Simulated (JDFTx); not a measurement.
## RbCl: band-structure run

System: RbCl (2 atoms in the cell).
Method: Kohn-Sham DFT of a periodic cell, LDA, PseudoDojo-SR-LDA-0.4.1-standard, no spin polarisation (JDFTx 1.7.0 (patched build)).

The structure derives from an entry of the Crystallography Open Database.

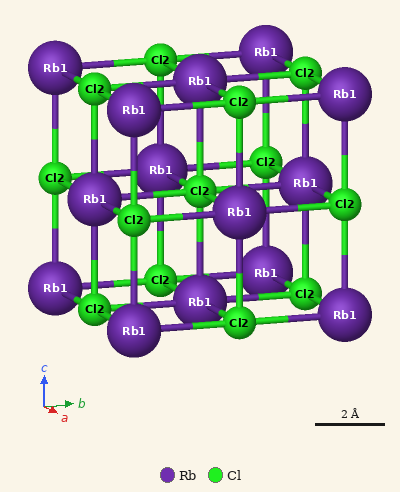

The input geometry (ball-and-stick view of the cell 4 times as large as that of the calculation, set on its symmetry axes, seen slightly off an axis; atoms are numbered from 1 in the order of the input). An atom can appear more than once, as a periodic image. Near neighbours in the periodic cell (some may lie outside the picture): Rb has 6 Cl at 3.27 Å; Cl has 6 Rb at 3.27 Å.

## Input file
```
lattice \
    0.0000000000     3.2740000000     3.2740000000 \
    3.2740000000     0.0000000000     3.2740000000 \
    3.2740000000     3.2740000000     0.0000000000
latt-scale 1.889726124626 1.889726124626 1.889726124626
coords-type Lattice
ion Rb     0.0000000000     0.0000000000     0.0000000000 1
ion Cl     0.5000000000     0.5000000000     0.5000000000 1

ion-species pseudo/Rb.upf
ion-species pseudo/Cl.upf
elec-cutoff 28 224
elec-ex-corr lda-PW
elec-smearing Fermi 0.0018374661
elec-n-bands 14
electronic-minimize nIterations 30 energyDiffThreshold 1e-06
davidson-band-ratio 1.3
forces-output-coords Cartesian
include path.kpoints
symmetries none
fix-electron-density run.$VAR

dump-name bands.$VAR
dump End Ecomponents EigStats BandEigs Kpoints Forces
```

## File path.kpoints
```
kpoint +0.0000000000 +0.0000000000 +0.0000000000 0.020000000000
kpoint +0.0714285714 +0.0000000000 +0.0714285714 0.020000000000
kpoint +0.1428571429 +0.0000000000 +0.1428571429 0.020000000000
kpoint +0.2142857143 +0.0000000000 +0.2142857143 0.020000000000
kpoint +0.2857142857 +0.0000000000 +0.2857142857 0.020000000000
kpoint +0.3571428571 +0.0000000000 +0.3571428571 0.020000000000
kpoint +0.4285714286 +0.0000000000 +0.4285714286 0.020000000000
kpoint +0.5000000000 +0.0000000000 +0.5000000000 0.020000000000
kpoint +0.5000000000 +0.0833333333 +0.5833333333 0.020000000000
kpoint +0.5000000000 +0.1666666667 +0.6666666667 0.020000000000
kpoint +0.5000000000 +0.2500000000 +0.7500000000 0.020000000000
kpoint +0.4375000000 +0.3125000000 +0.7500000000 0.020000000000
kpoint +0.3750000000 +0.3750000000 +0.7500000000 0.020000000000
kpoint +0.3281250000 +0.3281250000 +0.6562500000 0.020000000000
kpoint +0.2812500000 +0.2812500000 +0.5625000000 0.020000000000
kpoint +0.2343750000 +0.2343750000 +0.4687500000 0.020000000000
kpoint +0.1875000000 +0.1875000000 +0.3750000000 0.020000000000
kpoint +0.1406250000 +0.1406250000 +0.2812500000 0.020000000000
kpoint +0.0937500000 +0.0937500000 +0.1875000000 0.020000000000
kpoint +0.0468750000 +0.0468750000 +0.0937500000 0.020000000000
kpoint +0.0000000000 +0.0000000000 +0.0000000000 0.020000000000
kpoint +0.0833333333 +0.0833333333 +0.0833333333 0.020000000000
kpoint +0.1666666667 +0.1666666667 +0.1666666667 0.020000000000
kpoint +0.2500000000 +0.2500000000 +0.2500000000 0.020000000000
kpoint +0.3333333333 +0.3333333333 +0.3333333333 0.020000000000
kpoint +0.4166666667 +0.4166666667 +0.4166666667 0.020000000000
kpoint +0.5000000000 +0.5000000000 +0.5000000000 0.020000000000
kpoint +0.5250000000 +0.4500000000 +0.5250000000 0.020000000000
kpoint +0.5500000000 +0.4000000000 +0.5500000000 0.020000000000
kpoint +0.5750000000 +0.3500000000 +0.5750000000 0.020000000000
kpoint +0.6000000000 +0.3000000000 +0.6000000000 0.020000000000
kpoint +0.6250000000 +0.2500000000 +0.6250000000 0.020000000000
kpoint +0.5625000000 +0.2500000000 +0.6875000000 0.020000000000
kpoint +0.5000000000 +0.2500000000 +0.7500000000 0.020000000000
kpoint +0.5000000000 +0.2916666667 +0.7083333333 0.020000000000
kpoint +0.5000000000 +0.3333333333 +0.6666666667 0.020000000000
kpoint +0.5000000000 +0.3750000000 +0.6250000000 0.020000000000
kpoint +0.5000000000 +0.4166666667 +0.5833333333 0.020000000000
kpoint +0.5000000000 +0.4583333333 +0.5416666667 0.020000000000
kpoint +0.5000000000 +0.5000000000 +0.5000000000 0.020000000000
kpoint +0.4791666667 +0.4791666667 +0.5416666667 0.020000000000
kpoint +0.4583333333 +0.4583333333 +0.5833333333 0.020000000000
kpoint +0.4375000000 +0.4375000000 +0.6250000000 0.020000000000
kpoint +0.4166666667 +0.4166666667 +0.6666666667 0.020000000000
kpoint +0.3958333333 +0.3958333333 +0.7083333333 0.020000000000
kpoint +0.3750000000 +0.3750000000 +0.7500000000 0.020000000000
kpoint +0.6250000000 +0.2500000000 +0.6250000000 0.020000000000
kpoint +0.5833333333 +0.1666666667 +0.5833333333 0.020000000000
kpoint +0.5416666667 +0.0833333333 +0.5416666667 0.020000000000
kpoint +0.5000000000 +0.0000000000 +0.5000000000 0.020000000000
```

Machine: 1 thread of Intel Xeon (Granite Rapids), 176 GiB of memory available, shared host.

Launched with:
```bash
jdftx -c 1 -i bands.in -o bands.out
```

## Output
```
*************** JDFTx 1.7.0 (patched build) ***************

Input parsed successfully to the following command list (including defaults):
[... the input with its defaults ...]

---------- Initializing the Grid ----------
R =
[            0      6.18696      6.18696  ]
[      6.18696            0      6.18696  ]
[      6.18696      6.18696            0  ]
unit cell volume = 473.656
G =
[  -0.507776   0.507776   0.507776  ]
[   0.507776  -0.507776   0.507776  ]
[   0.507776   0.507776  -0.507776  ]
Minimum fftbox size, Smin = [  60  60  60  ]
Chosen fftbox size, S = [  60  60  60  ]

---------- Initializing tighter grid for wavefunction operations ----------
R =
[            0      6.18696      6.18696  ]
[      6.18696            0      6.18696  ]
[      6.18696      6.18696            0  ]
unit cell volume = 473.656
G =
[  -0.507776   0.507776   0.507776  ]
[   0.507776  -0.507776   0.507776  ]
[   0.507776   0.507776  -0.507776  ]
Minimum fftbox size, Smin = [  44  44  44  ]
Chosen fftbox size, S = [  48  48  48  ]

---------- Exchange Correlation functional ----------
Initalized Slater LDA exchange.
Initalized Perdew-Wang LDA correlation.

---------- Setting up pseudopotentials ----------
Width of ionic core gaussian charges (only for fluid interactions / plotting) set to 0

Reading pseudopotential file 'pseudo/Rb.upf':
  'Rb' pseudopotential, 'SLA  PW   NOGX NOGC' functional
  Generated using ONCVPSP code by D. R. Hamann
  9 valence electrons, 3 orbitals, 6 projectors, 1001 radial grid points, with lMax = 2
    4S    l: 0   occupation:  2.0   eigenvalue: -1.174891
    4P    l: 1   occupation:  6.0   eigenvalue: -0.589196
    5S    l: 0   occupation:  1.0   eigenvalue: -0.086836
  WARNING: large normalization error in atomic orbital 2s (integral: 0.980017).
  Core radius for overlap checks: 1.88 bohrs.

Reading pseudopotential file 'pseudo/Cl.upf':
  'Cl' pseudopotential, 'SLA  PW   NOGX NOGC' functional
  Generated using ONCVPSP code by D. R. Hamann
  7 valence electrons, 2 orbitals, 6 projectors, 1001 radial grid points, with lMax = 2
    3S    l: 0   occupation:  2.0   eigenvalue: -0.760433
    3P    l: 1   occupation:  5.0   eigenvalue: -0.319777
  Core radius for overlap checks: 1.71 bohrs.

Initialized 2 species with 2 total atoms.

Folded 50 k-points by 1x1x1 to 50 k-points.

---------- Setting up k-points, bands, fillings ----------
No reducable k-points.
Computing the number of bands and number of electrons
Calculating initial fillings.
nElectrons:  16.000000   nBands: 14   nStates: 50

----- Setting up reduced wavefunction bases (one per k-point) -----
average nbasis = 3351.380 , ideal nbasis = 3351.920

---------- Setting up ewald sum ----------
Optimum gaussian width for ewald sums = 2.810012 bohr.
Real space sum over 1331 unit cells with max indices [  5  5  5  ]
Reciprocal space sum over 2197 terms with max indices [  6  6  6  ]

---------- Allocating electronic variables ----------
Reading n from file 'run.n' ... done
Initializing wave functions:  linear combination of atomic orbitals
Note: number of bands (14) exceeds available atomic orbitals (9)

----------- Band structure minimization -------------
Minimization will be done independently for each quantum number.

---- Minimization of quantum number:     0  [ +0.0000000 +0.0000000 +0.0000000 ]  0.040000000 ----
BandDavidson: Iter:   0  Eband: +0.051362003380349
BandDavidson: Iter:   1  Eband: +0.016124133794734  dEband: -3.523787e-02
BandDavidson: Iter:   2  Eband: +0.004013894516366  dEband: -1.211024e-02
BandDavidson: Iter:   3  Eband: -0.000168108604400  dEband: -4.182003e-03
[... 861 lines of inner loops ...]
BandDavidson: Iter:  12  Eband: +0.009768774331639  dEband: -1.264851e-06
BandDavidson: Iter:  13  Eband: +0.009768208506920  dEband: -5.658247e-07
BandDavidson: Converged (dEband<1.000000e-06)
	FillingsUpdate:  mu: +0.100000000  nElectrons: 16.000000

Dumping 'bands.eigStats' ...
	eMin: -0.843529 at state 0 ( [ +0.000000 +0.000000 +0.000000 ] spin 0 )
	HOMO: +0.032185 at state 20 ( [ +0.000000 +0.000000 +0.000000 ] spin 0 )
	mu  : +0.100000
	LUMO: +0.201059 at state 20 ( [ +0.000000 +0.000000 +0.000000 ] spin 0 )
	eMax: +0.463081 at state 10 ( [ +0.500000 +0.250000 -0.250000 ] spin 0 )
	HOMO-LUMO gap: +0.168874
	Optical gap  : +0.168874 at state 20 ( [ +0.000000 +0.000000 +0.000000 ] spin 0 )
Done!
```

## Key numbers

| quantity | value |
| --- | --- |
| outcome | converged |
| space group (tolerance 0.01 Å) | Fm-3m (225) |
| electrons treated | 16 |
| gap on the band path | 4.60 eV |
| wall time | 24 s |
| peak memory | 0.09 GiB |

## Remarks

Notes on the run: WARNING: large normalization error in atomic orbital 2s (integral: 0.980017).
